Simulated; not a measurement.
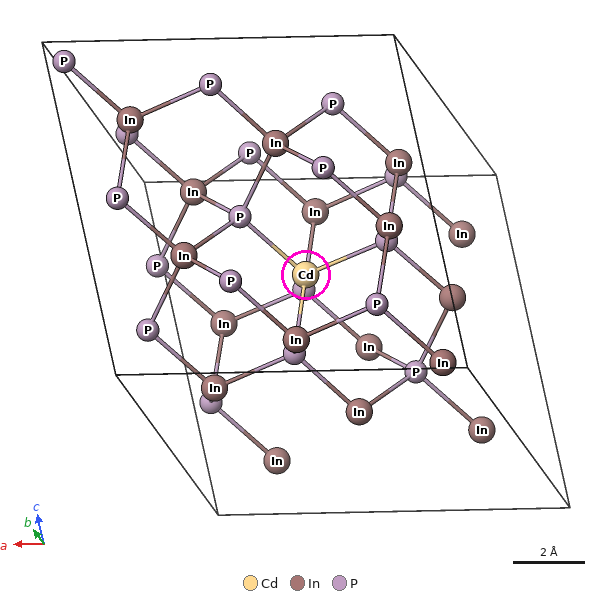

This ball-and-stick model is shown from a general direction. Lines trace the edges of the supercell. The host is InP, in a cell of 36 sites, and the cell carries a charge of -1. A ring marks the defect's site.

Q: Describe the defect.

A: Cadmium on an indium site (a substitutional impurity). It is bonded to four P in a tetrahedral arrangement at about 2.6 Å.

The atoms were relaxed in the host's cell with the program, DFT PBE, scalar-relativistic, plane waves, PAW.

Timing: the PBE relaxation behind this (36 atoms in its input) took 90 s on 4 threads of AMD EPYC 7R43 (Zen 3), with a peak memory of 3.7 GiB. The machine was shared, and the program was a development build.
